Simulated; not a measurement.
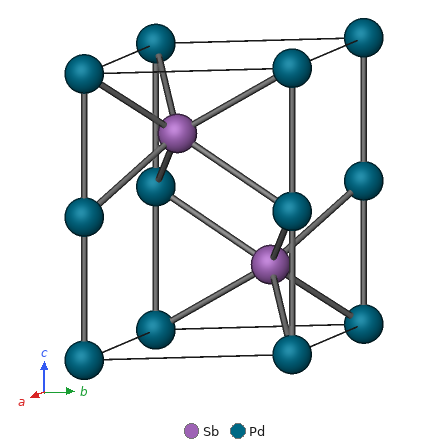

System: SbPd, space group P6_3/mmc (No. 194). The picture shows the conventional cell.

Starting cell:
```xyz
4
Lattice="4.0700 0.0000 0.0000 -2.0350 3.5247 0.0000 0.0000 0.0000 5.5820" Properties=species:S:1:pos:R:3 pbc="T T T"
Sb    0.0000    2.3498    1.3955
Sb    2.0350    1.1749    4.1865
Pd    0.0000    0.0000    0.0000
Pd    0.0000    0.0000    2.7910
```

Computed with an electronic-structure code: volume and cell lengths of one structure relaxed by several density functionals; plane waves with PAW datasets, Γ-centred k mesh. All runs: no spin polarisation.

occupations Gaussian; smearing width 0.1 eV.

The space group named is that of the starting cell.

What does the calculation give for the volume by functional? The cases: PBE+D3(BJ); PBE; PBEsol.

PBEsol gives 20.159 Å³/atom, PBE+D3(BJ) 20.271 Å³/atom and PBE 21.147 Å³/atom.

```csv
functional,volume (Å³/atom)
PBE+D3(BJ),20.271
PBE,21.147
PBEsol,20.159
```

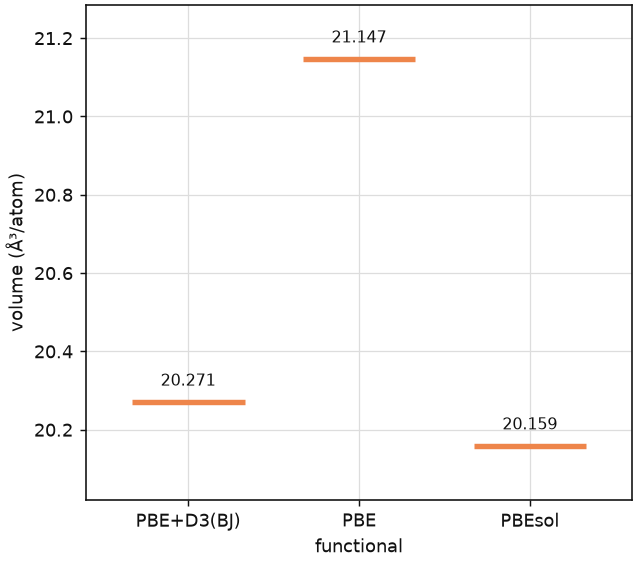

Wall-clock times with 4 atoms in the input, where recorded: PBE cell relaxation, 75 s; PBEsol cell relaxation, 85 s; PBE+D3(BJ) cell relaxation, 93 s. They ran on one thread of Arm Neoverse V1. The times give a sense of scale, and aren't a controlled comparison. The hosts were shared, and the program was a development build.
